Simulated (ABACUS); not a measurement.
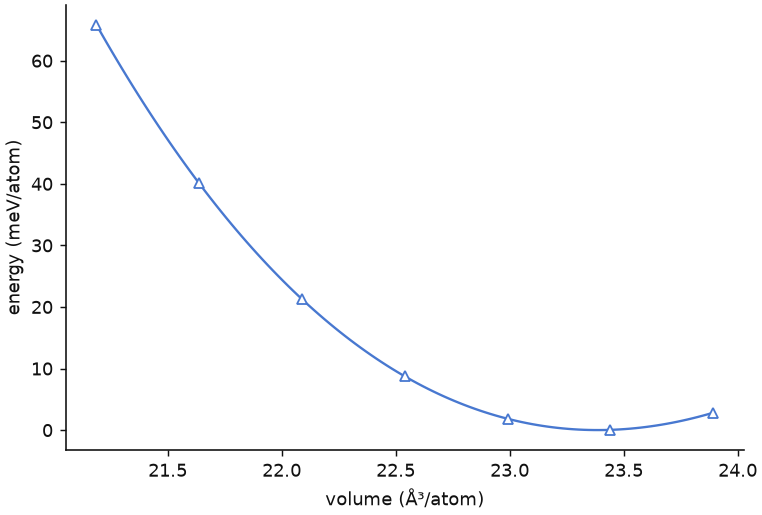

The figure shows the energy against volume for YAu, space group Pm-3m (No. 221).

Starting cell:
```cif
data_structure
_symmetry_space_group_name_H-M 'P 1'
_symmetry_Int_Tables_number 1
_cell_length_a 3.5590
_cell_length_b 3.5590
_cell_length_c 3.5590
_cell_angle_alpha 90.000
_cell_angle_beta 90.000
_cell_angle_gamma 90.000
_cell_volume 45.08
loop_
_atom_site_label
_atom_site_type_symbol
_atom_site_fract_x
_atom_site_fract_y
_atom_site_fract_z
_atom_site_occupancy
Au1 Au 0.00000 0.00000 0.00000 1
Y1 Y 0.50000 0.50000 0.50000 1
```

Method: DFT in plane waves or numerical atomic orbitals with pseudopotentials, no spin polarisation; energies at scaled volumes of the given cell, shape and fractions fixed, counted from the fit's minimum, third-order Birch-Murnaghan fit (ABACUS 3.10.1). Level: PBE.

k mesh 8×8×8; occupations Fermi–Dirac; smearing width 0.05 eV; potentials PseudoDojo NC SR 0.4.1 PBE standard; wave cutoff 1034 eV; density cutoff 4136 eV; program settings basis pw.

This calculation gives: equilibrium volume 23.39 Å³/atom and bulk modulus 85.5 GPa.

Now Y is replaced by Mg on all its sites, which gives MgAu in the same structure. The second calculation uses wave cutoff 1142.878 eV. How do these quantities change?

The equilibrium volume falls from 23.39 to 18.14 Å³/atom (−22 %) and the bulk modulus falls from 85.5 to 78.9 GPa (−7.7 %).

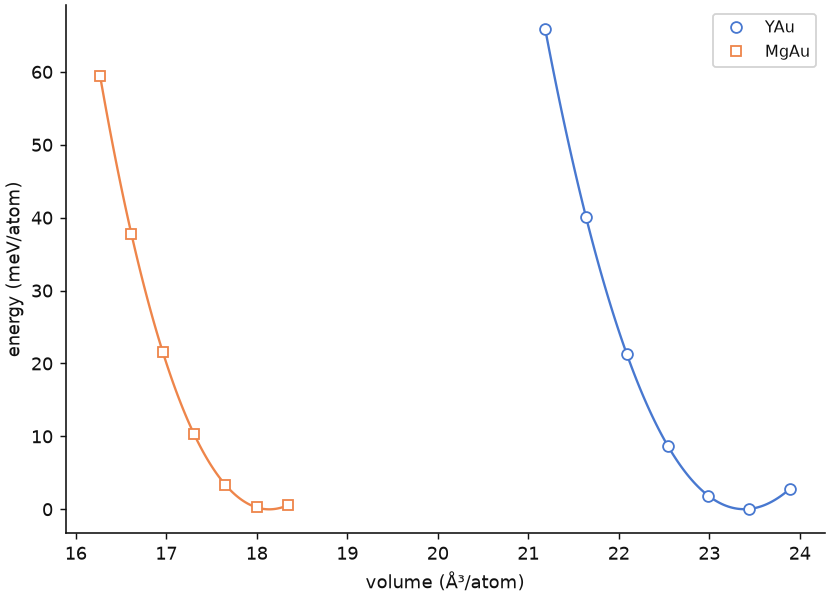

The two results together.

For both, limits of the calculation: spin-orbit coupling left out, heavy elements.

V0 and the bulk modulus come from third-order Birch–Murnaghan fits.

Run times: 16 timed runs behind this (PBE equation of state; inputs of 2 atoms) took 8.2 to 71 s of wall time each (median 9.2 s), on 4 MPI ranks of Intel Xeon Platinum 8259CL (Skylake/Cascade Lake) or Intel Xeon Platinum 8488C (Sapphire Rapids). Launch command: `OMP_NUM_THREADS=1 mpirun -np 4 abacus > log`. The hosts were shared with other jobs.
